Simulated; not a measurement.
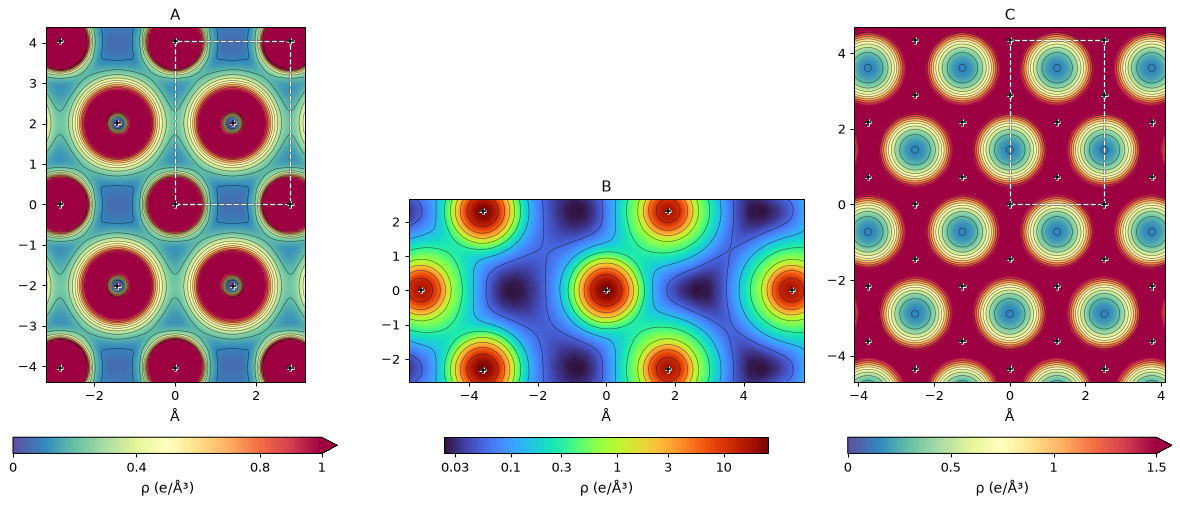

The valence electron density of 3 systems, each on a plane through atoms (crosses mark nuclei in the plane).

These are results of DFT, PBEsol, PAW with the program's default frozen-core files, scalar-relativistic, not measurements.

System 1: CdTe, the (11̄0) plane of the conventional cell. Space group P3₁21; a structure from a database of computed crystals, not necessarily the ambient phase; changed on purpose from its base cell (zz strain of +3 %, PAW files); computed pressure about −4 GPa in this cell.

```yaml
crystal:
  lattice:
    - [4.62467, 0.00000, 0.00000]
    - [-2.31233, 4.00508, 0.00000]
    - [0.00000, 0.00000, 10.81498]
  atoms:
    - { symbol: Cd, position: [0.00000, 0.49363, 0.66667] }
    - { symbol: Cd, position: [0.50637, 0.50637, 0.00000] }
    - { symbol: Cd, position: [0.49363, 0.00000, 0.33333] }
    - { symbol: Te, position: [0.00000, 0.49712, 0.16667] }
    - { symbol: Te, position: [0.50288, 0.50288, 0.50000] }
    - { symbol: Te, position: [0.49712, 0.00000, 0.83333] }
```

System 2: NaCl, the (011) plane of the conventional cell. Space group Pm-3m; computed pressure about 62 GPa in this cell.

System 3: C, the (001) plane of the conventional cell. Space group Fmmm; computed pressure about −14 GPa in this cell.

```cif
data_structure
_symmetry_space_group_name_H-M 'P 1'
_symmetry_Int_Tables_number 1
_cell_length_a 2.5042
_cell_length_b 4.3374
_cell_length_c 6.8273
_cell_angle_alpha 90.000
_cell_angle_beta 90.000
_cell_angle_gamma 90.000
_cell_volume 74.16
loop_
_atom_site_label
_atom_site_type_symbol
_atom_site_fract_x
_atom_site_fract_y
_atom_site_fract_z
_atom_site_occupancy
C1 C 0.00000 0.16667 0.00000 1
C2 C 0.50000 0.66667 0.00000 1
C3 C 0.50000 0.16667 0.50000 1
C4 C 0.00000 0.66667 0.50000 1
C5 C 0.50000 0.33333 0.00000 1
C6 C 0.00000 0.83333 0.00000 1
C7 C 0.00000 0.33333 0.50000 1
C8 C 0.50000 0.83333 0.50000 1
```

**Match each panel to its system.**

Panel A is system 2, NaCl: the plane holds Na and Cl. Na–Cl (2.47 Å): ρ is about 0.27 e/Å³ halfway. Panel B is system 1, CdTe: the plane holds Cd and Te. Cd–Te (2.94 Å): the density is about 0.28 e/Å³ at the midpoint. Panel C is system 3, C: the plane holds C. C–C (1.45 Å): ρ at the midpoint is about 1.9 e/Å³.

Cost: 3 timed runs behind this (inputs of 2 to 6 atoms) took 1.9 to 28 s of wall time each, on 1 to 2 threads of Arm Neoverse V1 or Arm Neoverse V2. Launch command of the longest: `dft run input.yaml --threads 2 --pin off --max-ram 8192MiB --backend cpu --events-out ev --progress --plain --runs-dir out`. The hosts were shared, and the program was a development build.
